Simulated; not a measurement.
LiMg: several calculations on one system

### Relaxation

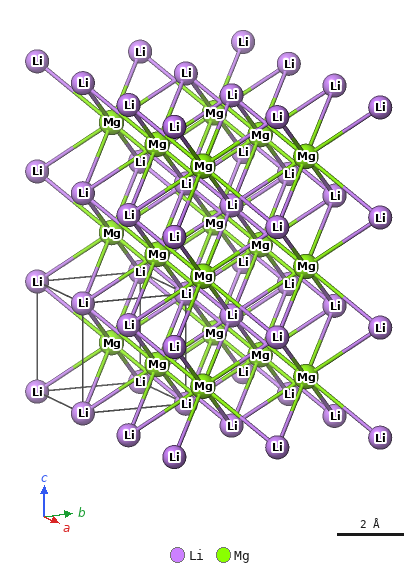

Starting structure of solid LiMg (set up in Pm-3m). A ball-and-stick model of the cell of the calculation, repeated 3 × 2 × 3 with one cell outlined, seen slightly off an axis.

Method: DFT PBE, scalar-relativistic, plane waves, PAW.

Input
```yaml
crystal:
  lattice:
    - [3.415326, 0.0, 0.0]
    - [0.0, 3.415326, 0.0]
    - [0.0, 0.0, 3.415326]
  atoms:
    - { symbol: Li, position: [0.0, 0.0, 0.0] }
    - { symbol: Mg, position: [0.5, 0.5, 0.5] }
basis:
  ecutwfc: 420
kpoints:
  mp_grid: { grid: [12, 12, 12] }
hamiltonian:
  xc: pbe
scf:
  occupations: { method: gaussian, width: 0.1 }
output:
  forces: true
  stress: true
  eigenvalues: true
relax:
  adjacent_minimum: "off"
  f_tol: 0.005
  max_steps: 80
  cell: { stress_tol: 0.05 }
```

> Where does the relaxation end?

Over 1 accepted move (2 points after the start) the energy falls by 0.3 meV per atom. All forces vanish by symmetry, so only the cell relaxes. Pressure: 0.38 GPa at the start and 0.01 GPa at the end. At 1 point the geometry stayed and the basis and grid were re-selected for the new cell (energy shift of less than 0.05 meV per atom at most each time). The atoms keep their places relative to the cell (all moves are under 0.005 Å). Cell: a = b = c 3.415 → 3.431 Å (+0.5 %). Volume +1.4 %. Near-neighbour distances that change, for instance: Li1–Mg2 2.958 → 2.972 Å. The space group stays Pm-3m (No. 221).

Step by step:

| step | E − E(0), meV/atom | pressure, GPa | volume, Å³/atom | note |
| --- | --- | --- | --- | --- |
| 0 | 0.00 | 0.38 | 19.919 |  |
| 1 | -0.34 | 0.01 | 20.199 |  |
| 2 | -0.34 | 0.01 | 20.199 | same geometry, new basis |

### Relaxation

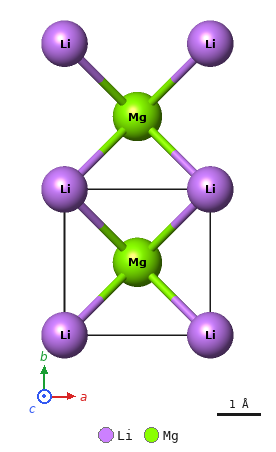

A crystal of LiMg (set up in P4/mmm), before the relaxation. A ball-and-stick model of the cell of the calculation, repeated 1 × 2 × 1 with one cell outlined, seen along the c axis.

Case: uniaxial strain along c of -4.0 %; a, b and atoms relaxed.

Method: DFT PBE, scalar-relativistic, plane waves, PAW.

The input:
```yaml
crystal:
  lattice:
    - [3.4655943302, 0.0, 0.0]
    - [0.0, 3.4655943302, 0.0]
    - [0.0, 0.0, 3.2940302544]
  atoms:
    - { symbol: Li, position: [0.0, 0.0, 0.0] }
    - { symbol: Mg, position: [0.5, 0.5, 0.5] }
basis:
  ecutwfc: 420
kpoints:
  mp_grid: { grid: [12, 12, 12] }
hamiltonian:
  xc: pbe
scf:
  occupations: { method: gaussian, width: 0.1 }
output:
  forces: true
  stress: true
  eigenvalues: true
relax:
  adjacent_minimum: "off"
  f_tol: 0.008
  max_steps: 40
  cell: { stress_tol: 0.05, fix: [c, angles] }
```

**What does the optimiser find from here?**

The atoms keep their places relative to the cell (all moves are under 0.005 Å). Cell: a = b 3.466 → 3.493 Å (+0.8 %), c unchanged at 3.294 Å. Volume +1.6 %. Some distances before and after: Li1–Mg2 2.953 → 2.969 Å. The energy falls by 0.8 meV per cell of the calculation in 2 accepted moves (3 points after the start). All forces vanish by symmetry, so only the cell relaxes. Pressure: 0.60 GPa at the start and 0.18 GPa at the end. The SCF was repeated once at an unchanged geometry on a basis and grid sized afresh for the cell, which shifted the energy by less than 0.05 meV per cell of the calculation at most. The run took roughly 9 core-seconds on a shared host.

### A change

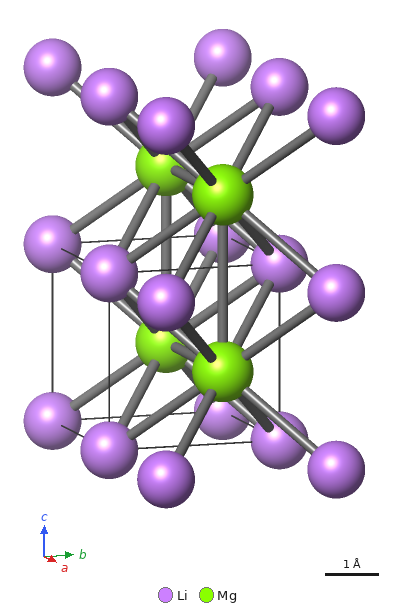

The starting point is a crystal of LiMg (set up in Pm-3m). A ball-and-stick model of the cell of the calculation, repeated 2 × 1 × 2 with one cell outlined, seen slightly off an axis.

Method: DFT PBE, scalar-relativistic, plane waves, PAW. Settings: plane-wave cutoff 420 eV; k-point mesh 12 × 12 × 12; occupations gaussian; smearing width 0.1 eV; no spin polarisation.

The variant: Uniaxial strain along c, −4.0 %, is applied. The a and b axes and the atoms are relaxed.

Q: Predict the response.

A: The volume changes by −0.5 %, with a = b 3.431 → 3.493 Å (+1.8 %), c 3.431 → 3.294 Å (−4.0 %). The atoms keep their places relative to the cell (all moves are under 0.005 Å). Among the bonded contacts that change: Mg–Mg 3.431 → 3.294 to 3.493 Å. The space group (tolerance 0.01 Å) goes from Pm-3m (No. 221) to P4/mmm (No. 123). The energy rises by 2.0 meV per atom. The pressure goes from 0.0 to 0.2 GPa. The principal stresses (compression positive) are 0.5 GPa along c and none across it.

Drawn alike, the variant:

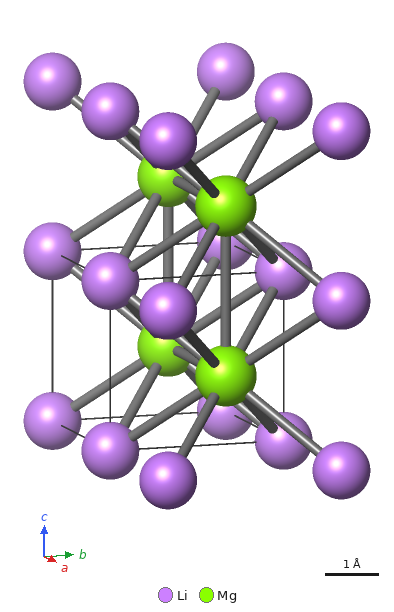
